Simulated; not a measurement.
**Two runs on BN**

System: BN (F-43m, 2 atoms in the cell).
Method of the first run: DFT, PBE, plane waves, PAW, no spin polarisation.

The structure derives from a Materials Project entry. Text and figures count atoms from 1; the logs count them from 0 in places.

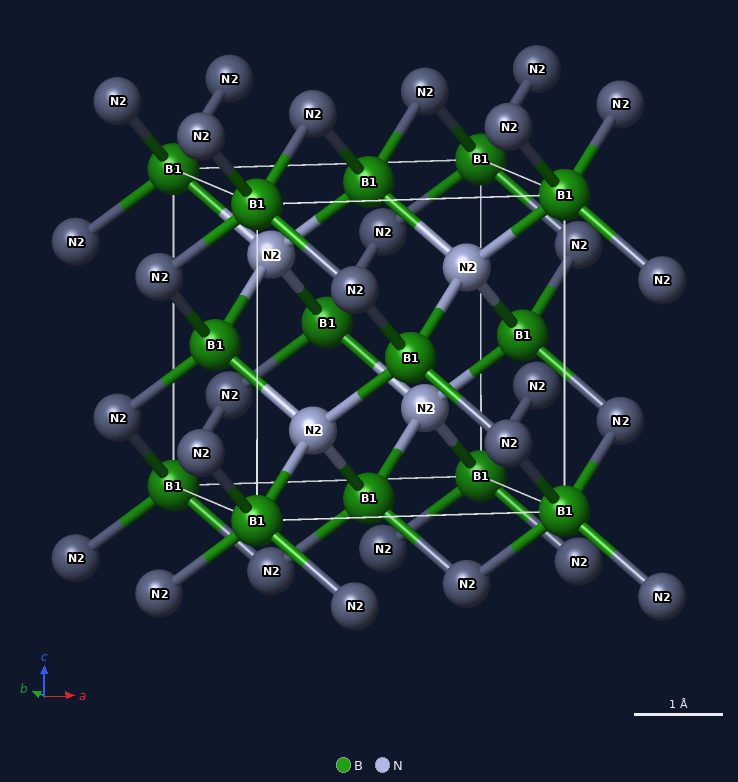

Figure 1. The input geometry (ball-and-stick view of the cell 4 times as large as that of the calculation, set on its symmetry axes, seen slightly off an axis; neighbours outside the cell are drawn fainter; atoms are numbered from 1 in the order of the input). Near neighbours in the crystal (not all of them lie inside the picture): B has 4 N at 1.57 Å; N has 4 B at 1.57 Å.

**Input, the first run**
```yaml
crystal:
  lattice:
    - [0.0, 1.8107190047, 1.8107190047]
    - [1.8107190047, 0.0, 1.8107190047]
    - [1.8107190047, 1.8107190047, 0.0]
  atoms:
    - { symbol: B, position: [0.0, 0.0, 0.0] }
    - { symbol: "N", position: [0.75, 0.75, 0.75] }
basis:
  ecutwfc: 420
kpoints:
  mp_grid: { grid: [12, 12, 12] }
hamiltonian:
  xc: pbe
scf:
  occupations: { method: fixed }
  mixing: { preconditioner: kerker }
output:
  forces: true
  eigenvalues: true
  stress: true
```

Launched with:
```bash
dft run input.yaml --threads 1 --pin off --max-ram 3072MiB --backend cpu --events-out ev --progress --plain --runs-dir out
```

Hardware: 1 thread of Arm Neoverse V1, 24 GiB of memory available, shared host.

**Output, shortened to warnings, some set-up lines, iterations and results (the first run)**
```
Basis set: ecut = 420 eV, 259 PW (Γ), exchange–correlation on 36×36×36 points (8 copies of the dense FFT grid, shifted against one another)
Symmetry: 24 space group operations
k-points: 72 of 1728 (time reversal used)
Initial density: superposition of atomic densities (neutral atoms: chi_scale 0, normalization atom), corrected by the library's trained network
[...]
SCF iter   1: F=—  HF=-542.275543 eV  |F-HF|=—  |Δ(HF+E_count)|=         —  Δρ=1.58e-3  dr2=1.58e-4  ethr=1.77e-3  ⟨swp⟩=3.8  Hψ=3276  notcnv=0  defer=111
SCF iter   2: F=—  HF=-542.275642 eV  |F-HF|=—  |Δ(HF+E_count)|=   9.80e-5  Δρ=8.73e-4  dr2=3.80e-5  ethr=1.98e-6  ⟨swp⟩=2.0  Hψ=1513  notcnv=0  defer=121
SCF iter   3: F=—  HF=-542.275708 eV  |F-HF|=—  |Δ(HF+E_count)|=   6.66e-5  Δρ=2.24e-4  dr2=4.19e-6  ethr=4.75e-7  ⟨swp⟩=2.4  Hψ=891  notcnv=0  defer=64
SCF iter   4: F=—  HF=-542.275712 eV  |F-HF|=—  |Δ(HF+E_count)|=   3.43e-6  Δρ=5.09e-5  dr2=1.58e-7  ethr=5.24e-8  ⟨swp⟩=2.9  Hψ=905  notcnv=0  defer=92
SCF iter   5: F=-542.275712 eV  HF=-542.275712 eV  |F-HF|=2.60e-9  |Δ(HF+E_count)|=   2.65e-7  Δρ=6.04e-6  dr2=2.80e-9  ethr=1.98e-9  ⟨swp⟩=2.6  Hψ=846  notcnv=0  defer=93
SCF iter   6: F=-542.275712 eV  HF=-542.275712 eV  |F-HF|=1.04e-10  |Δ(HF+E_count)|=   2.99e-9  Δρ=9.65e-7  dr2=4.82e-11  ethr=3.50e-11  ⟨swp⟩=3.2  Hψ=2756  notcnv=0
SCF 1 converged in 6 iterations: F = -542.275712 eV  dr2 = 4.82e-11
SCF converged after 6 iterations
Free energy (F): -542.275712 eV
Harris-Foulkes:  -542.275712 eV  (|F-HF|=1.04e-10)
Internal energy: -542.275712 eV  (E = F + TS)
E sigma→0 (E₀):  -542.275712 eV
Fermi energy:    11.093870 eV
--- Per-component energies (eV) ---
  E_band       = 25.971449
  E_kinetic    = 185.301750
  E_local      = -175.825587  (includes V_loc(G=0)·N_el)
  E_nonlocal   = 56.538614
  E_hartree    = 49.246925
  E_xc         = -93.369416
  E_vxc        = -116.129029  (∫ρ·V_xc dr)
  E_paw        = -206.420568  (= ΣΔE_a)
  E_vpaw       = -22.408280  (= ΣTr[D̂ρ^β])
  E_aug_tail   = 0.000103  (compensation charges beyond the density's cutoff)
  E_ewald      = -357.747532
  E_smearing   = -0.000000  (= −TS)
  E_closure    = -0.000000  (closes the sum)
  Σ components = -542.275712   (vs F -542.275712, Δ=0.00e0)
--- Forces (eV/Å), atoms counted from 1 ---
  atom   1  B     -0.00000000     0.00000000    -0.00000000
  atom   2  N      0.00000000     0.00000000    -0.00000000
  max |Σ_I F_I| component: 7.77e-16 eV/Å
--- Stress (GPa, compression-positive) ---
        0.999546       0.000000      -0.000000
        0.000000       0.999546       0.000000
       -0.000000       0.000000       0.999546
  P = ⅓ Tr σ = 0.9995 GPa (9.995 kbar)
```

The input of the second run differs as follows (lines with − go, lines with + come):
```diff
-    - [0.0, 1.8107190047, 1.8107190047]
-    - [1.8107190047, 0.0, 1.8107190047]
-    - [1.8107190047, 1.8107190047, 0.0]
+    - [0.0, 1.8123386232, 1.8123386232]
+    - [1.8123386232, 0.0, 1.8123386232]
+    - [1.8123386232, 1.8123386232, 0.0]
+  ecutrho_ratio: 8
-  mixing: { preconditioner: kerker }
+accuracy: high
```

What does this change do to the results?

With the same functional and potentials, the second run lies 0.01 meV per atom higher (other lines of the input change too). The pressure goes from 1.00 to 0.00 GPa. The number of SCF iterations is the same.

**Output, shortened to warnings, some set-up lines, iterations and results (the second run)**
```
Basis set: ecut = 420 eV, 259 PW (Γ), exchange–correlation on 60×60×60 points (8 copies of the dense FFT grid, shifted against one another)
Symmetry: 24 space group operations
k-points: 72 of 1728 (time reversal used)
Initial density: superposition of atomic densities (neutral atoms: chi_scale 0, normalization atom), corrected by the library's trained network
[...]
SCF iter   1: F=—  HF=-542.275536 eV  |F-HF|=—  |Δ(HF+E_count)|=         —  Δρ=1.68e-3  dr2=1.66e-4  ethr=1.77e-3  ⟨swp⟩=3.9  Hψ=3274  notcnv=0  defer=111
SCF iter   2: F=—  HF=-542.275639 eV  |F-HF|=—  |Δ(HF+E_count)|=   1.03e-4  Δρ=8.73e-4  dr2=2.36e-5  ethr=2.08e-6  ⟨swp⟩=2.1  Hψ=1570  notcnv=0  defer=134
SCF iter   3: F=—  HF=-542.275678 eV  |F-HF|=—  |Δ(HF+E_count)|=   3.90e-5  Δρ=3.94e-4  dr2=5.67e-6  ethr=2.95e-7  ⟨swp⟩=2.1  Hψ=820  notcnv=0  defer=54
SCF iter   4: F=-542.275692 eV  HF=-542.275692 eV  |F-HF|=1.62e-8  |Δ(HF+E_count)|=   1.43e-5  Δρ=2.29e-5  dr2=1.85e-8  ethr=7.09e-8  ⟨swp⟩=2.4  Hψ=841  notcnv=0  defer=91
SCF iter   5: F=-542.275692 eV  HF=-542.275692 eV  |F-HF|=3.46e-9  |Δ(HF+E_count)|=   1.83e-8  Δρ=6.15e-6  dr2=1.14e-9  ethr=2.31e-10  ⟨swp⟩=2.4  Hψ=796  notcnv=0  defer=91
SCF iter   6: F=-542.275692 eV  HF=-542.275692 eV  |F-HF|=9.89e-12  |Δ(HF+E_count)|=   3.85e-9  Δρ=4.79e-7  dr2=1.38e-11  ethr=1.42e-11  ⟨swp⟩=3.1  Hψ=2730  notcnv=0
SCF 1 converged in 6 iterations: F = -542.275692 eV  dr2 = 1.38e-11
  Residual-converged pass: ⟨swp⟩=4.0  Hψ=1693  notcnv=0  max |occ|·‖R‖ = 6.9e-9 eV (tolerance 1.0e-8 eV)  dr2=1.38e-11  dr2_onsite=6.01e-13  max |Δocc| = 0.0e0
SCF converged after 6 iterations
Free energy (F): -542.275692 eV
Harris-Foulkes:  -542.275692 eV  (|F-HF|=9.89e-12)
Internal energy: -542.275692 eV  (E = F + TS)
E sigma→0 (E₀):  -542.275692 eV
Fermi energy:    11.050938 eV
--- Per-component energies (eV) ---
  E_band       = 25.735252
  E_kinetic    = 185.145017
  E_local      = -176.089073  (includes V_loc(G=0)·N_el)
  E_nonlocal   = 56.514547
  E_hartree    = 49.316577
  E_xc         = -93.330656
  E_vxc        = -116.078104  (∫ρ·V_xc dr)
  E_paw        = -206.404278  (= ΣΔE_a)
  E_vpaw       = -22.390292  (= ΣTr[D̂ρ^β])
  E_aug_tail   = 0.000001  (compensation charges beyond the density's cutoff)
  E_ewald      = -357.427826
  E_smearing   = -0.000000  (= −TS)
  E_closure    = 0.000000  (closes the sum)
  Σ components = -542.275692   (vs F -542.275692, Δ=0.00e0)
--- Forces (eV/Å), atoms counted from 1 ---
  atom   1  B     -0.00000000     0.00000000     0.00000000
  atom   2  N      0.00000000     0.00000000    -0.00000000
  max |Σ_I F_I| component: 6.29e-16 eV/Å
--- Stress (GPa, compression-positive) ---
       -0.004503       0.000000      -0.000000
       -0.000000      -0.004503       0.000000
       -0.000000       0.000000      -0.004503
  P = ⅓ Tr σ = -0.0045 GPa (-0.045 kbar)
```

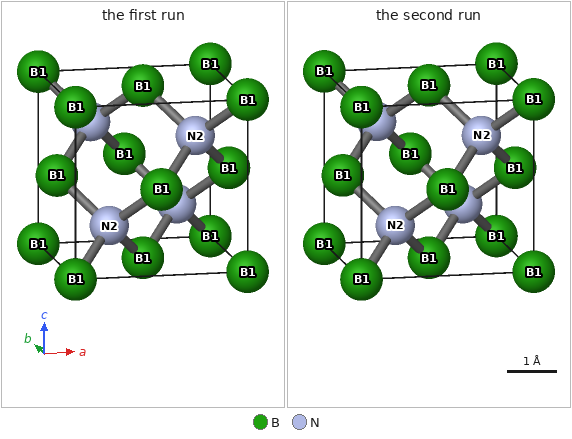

Figure 2. The two input geometries at one scale (ball-and-stick view of the cell 4 times as large as that of the calculation, set on its symmetry axes, seen slightly off an axis). No atom moves by more than 0.005 Å relative to the cell. Cell: a = b = c 3.621 → 3.625 Å (+0.1 %). Volume +0.3 %.

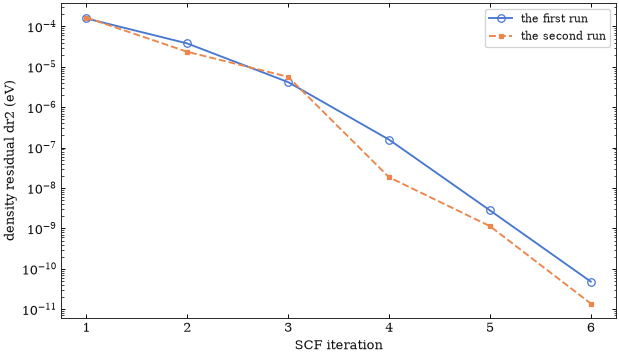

Figure 3. Convergence of the two runs: density residual dr2 against the SCF iteration. The first run takes 6 iterations in all, and the second run takes 6.

**The two runs side by side**

```csv
quantity,the first run,the second run
outcome,converged,converged
free energy per atom (eV),−271.1379,−271.1378
gap on the mesh (eV),4.47,4.46
pressure (GPa),1.00,0.00
volume per atom (Å³),5.94,5.95
largest force (eV/Å),0.000,0.000
SCF iterations,6,6
irreducible k-points,72,72
plane waves at Γ,259,259
```
